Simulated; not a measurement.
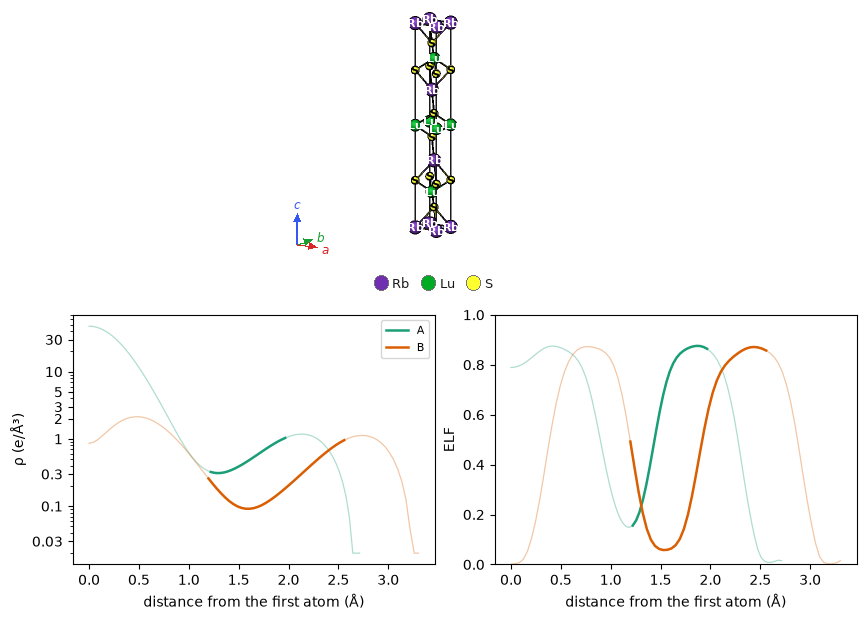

Figure 1: RbLuS2. Valence charge density (pseudo) and electron localisation function along straight lines between neighbouring atoms. Thin, pale parts lie inside the atomic spheres. The structure is drawn too.

Space group R-3m; started from the measured structure prototype, which need not be the ambient phase.

All numbers below come from an electronic-structure code, DFT, PBE, plane waves, PAW.

Core electrons are frozen (PAW), and the valence fields are smoothed inside the atomic spheres.

Which curve belongs to which contact (Lu–S and Rb–S)? The first atom named is at distance zero.

Curve A: Lu–S (2.71 Å): ρ is about 0.32 e/Å³ halfway; the ELF peaks at about 0.90 in the valence shell of S, 0.8 Å from its nucleus, and is about 0.30 at the midpoint. Curve B: Rb–S (3.30 Å): the density is about 0.09 e/Å³ at the midpoint; the ELF peaks at about 0.85 in the valence shell of S, 0.9 Å from its nucleus, and drops to about 0.05 between the two atoms (a closed-shell, largely ionic contact).

The PBE single point behind this (4 atoms in its input) took 4.9 s on 4 threads of Arm Neoverse V2, with a peak memory of 0.5 GiB. Launch command: `dft run input.yaml --threads 4 --pin off --max-ram 4608MiB --backend cpu --events-out ev --progress --plain --runs-dir out`. The host was shared with other jobs. The program was a development build.
